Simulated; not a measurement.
System: I, space group Cmce, 4 atoms in the primitive cell; a = 4.35 Å, b = 4.35 Å, c = 9.79 Å, α = 90.00°, β = 90.00°, γ = 66.76°. The share of short-range exact exchange is varied in a hybrid of HSE form (ω = 0.2 Å⁻¹). The program; built-in PAW, no spin polarisation, no spin-orbit coupling, 4×4×2 k mesh, 420 eV cutoff, Fermi-Dirac smearing of 0.05 eV.

At 40 % the lowest conduction levels at the points plotted lie 2.74 eV (Y), 2.83 eV (Γ), 2.87 eV (T) and 3.13 eV (Z) above the valence top at R.

> How does each level move from 25 % to 50 %?

Y rises by 0.99 eV, Γ rises by 0.99 eV, T rises by 0.97 eV and Z rises by 1.00 eV. Straight lines have slopes of +0.39 at Y, +0.40 at Γ, +0.39 at T and +0.40 at Z (eV for each 10 % of exact exchange).

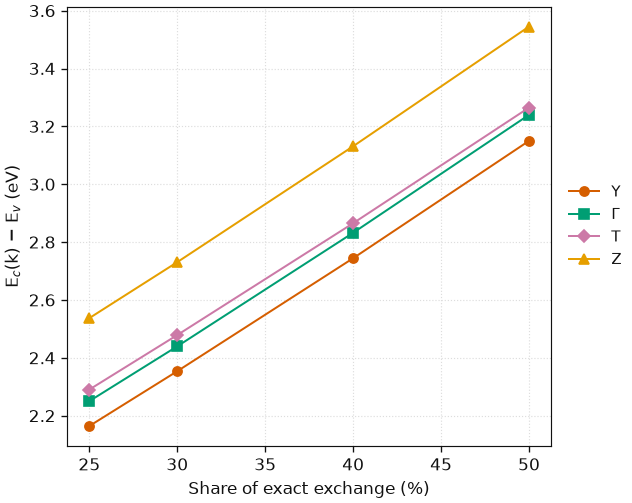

Lowest conduction level at each named k point, counted from the valence-band top at R. In reduced coordinates of the cell that was run, Y is (−0.5, −0.5, 0), T is (−0.5, −0.5, −0.5), Z is (0, 0, −0.5) and R is (0, −0.5, −0.5).

```
exact exchange  Y (eV)  Γ (eV)  T (eV)  Z (eV)
          25 %    2.16    2.25    2.29    2.54
          30 %    2.35    2.44    2.48    2.73
          40 %    2.74    2.83    2.87    3.13
          50 %    3.15    3.24    3.26    3.54
```

Spin-orbit coupling is left out, which matters for I. The PAW data sets were made with another functional. The k mesh is thin for exact exchange. So large a share of exact exchange usually overstates gaps.

Time and hardware: 4 timed runs behind this (inputs of 4 atoms) needed 1.9 to 2.1 min of wall time each, on 2 threads of Intel Xeon at 2.7 GHz. Launch command: `dft run input.yaml --threads 2 --pin off --max-ram 5632MiB --backend cpu --events-out ev --progress --plain --runs-dir out`. The hosts were shared with other jobs. The program was a development build.
